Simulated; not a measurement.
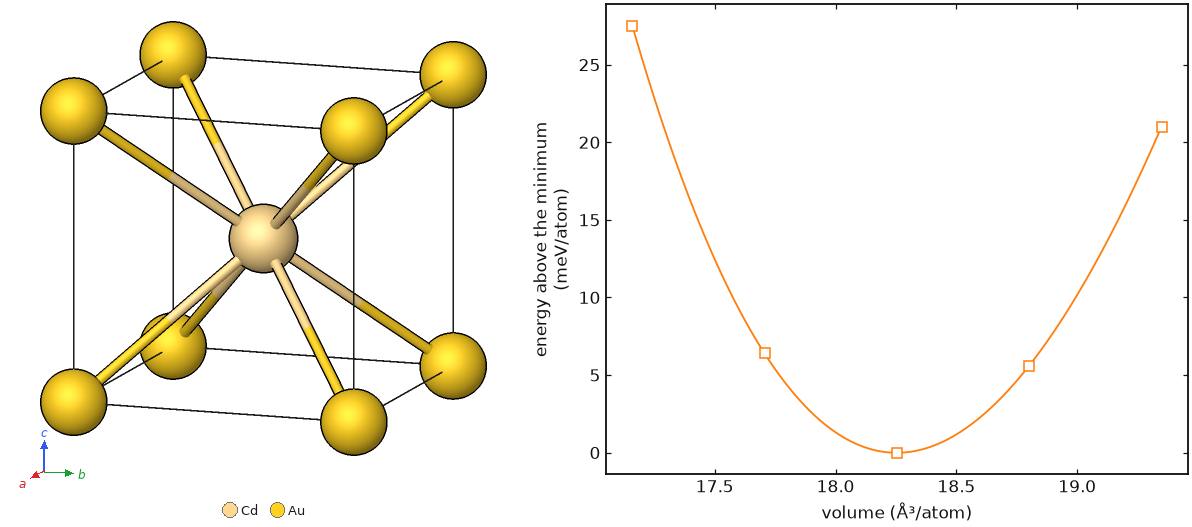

Plotted: energy above the minimum against volume for CdAu, space group Pm-3m (No. 221). The conventional cell is drawn beside the plot.

The given structure:
```xyz
2
Lattice="3.3174 0.0000 0.0000 0.0000 3.3174 0.0000 0.0000 0.0000 3.3174" Properties=species:S:1:pos:R:3 pbc="T T T"
Cd    1.6587    1.6587    1.6587
Au    0.0000    0.0000    0.0000
```

How it was computed, with an electronic-structure code: third-order Birch-Murnaghan fit to density functional energies at scaled volumes of the given relaxed cell, shape and atoms relaxed at each volume (as far as symmetry leaves them free); energies count from the fitted minimum; plane waves with PAW datasets, Γ-centred k mesh. Level: PBEsol, no spin polarisation.

wave cutoff 420 eV; k mesh 12×12×12; occupations Gaussian; smearing width 0.1 eV.

This calculation gives: equilibrium volume 18.25 Å³/atom and bulk modulus 117 GPa.

Now the level changes from PBEsol to r2SCAN. The second calculation uses wave cutoff 500.0 eV. What happens?

The equilibrium volume rises from 18.25 to 18.83 Å³/atom (+3.2 %) and the bulk modulus falls from 117 to 104 GPa (−11 %).

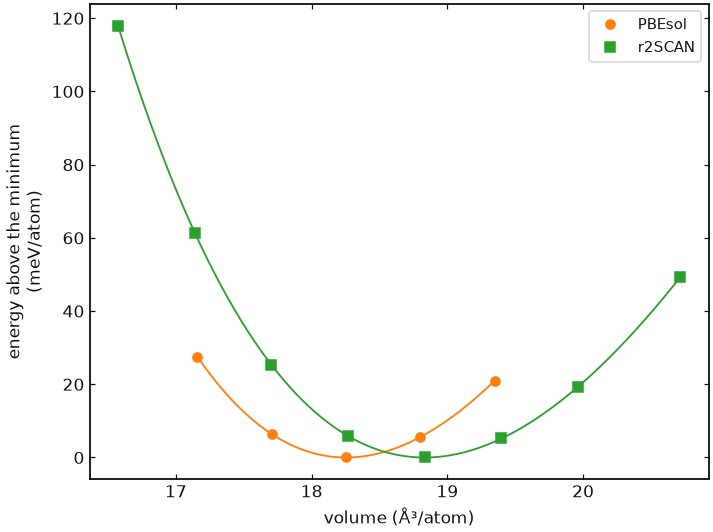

The two results together.

V0 and the bulk modulus come from third-order Birch–Murnaghan fits.

Wall-clock times with 2 atoms in the input, where recorded: PBEsol single point (4 runs), 3.3 to 4.7 s each; r2SCAN single point (7 runs), 8.4 to 13 s each; PBEsol cell relaxation, 20 s; r2SCAN cell relaxation, 62 s. They ran on one thread of Arm Neoverse V1. The times give a sense of scale, and aren't a controlled comparison. The hosts were shared, and the program was a development build.
